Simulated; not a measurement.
System: F, space group C2/m, 4 atoms in the cell.

```
F
1.0
     2.59935   -1.49208   -0.00470
     2.59935    1.49208   -0.00470
    -2.07349    0.00000    6.78589
F
4
Direct
  0.50552 0.50552 0.40266
  0.08497 0.08497 0.09704
  0.49448 0.49448 0.59734
  0.91503 0.91503 0.90296
```

Method: DFT, PBE, plane waves, PAW, no spin polarisation, 10×10×4 k mesh, 420 eV cutoff.

What will the band structure and density of states look like? The path is Γ–C|C2–Y2–Γ–M2–D|D2–A–Γ|L2–Γ–V2.

The material is gapped. The gap along this path is 2.68 eV, from the valence-band top at Y2 to the conduction-band bottom at Γ; the smallest direct gap, at Γ, is only slightly larger at 2.74 eV. The top valence level at Y2 is a single band, not degenerate (spin aside). The top valence band spans 0.4 eV and the lowest conduction band 0.8 eV. The direct gaps are 3.39 eV at A, 3.80 eV at V2 and 3.34 eV at Y2.

The atoms aren't at rest in this cell (largest force 0.6 eV/Å), so the relaxed material can differ.

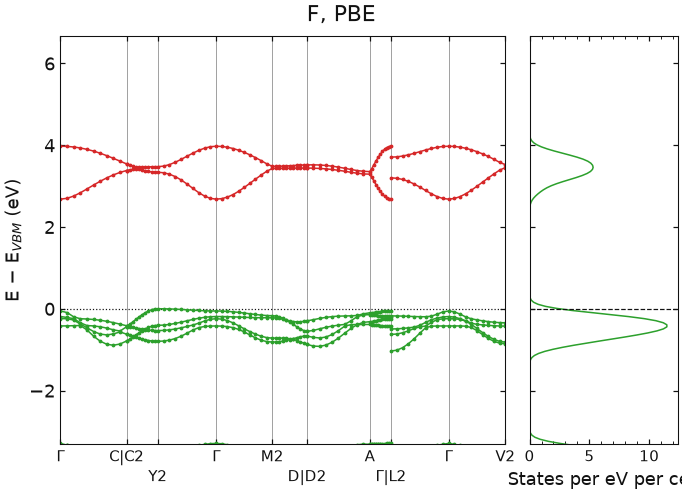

Band structure and density of states. Energies are counted from the top of the valence band. The curve is built from the levels of the k mesh with Gaussians 0.3 eV wide, which also blur the band edges.

Run time: the PBE band structure behind this (4 atoms in its input) needed 4.1 s of wall time on 2 threads of Arm Neoverse V1, with a peak memory of 0.35 GiB. Command: `dft run input.yaml --threads 2 --pin off --max-ram 2211MiB --backend cpu --events-out ev --progress --plain --runs-dir out`. The host was shared, and the program was a development build.
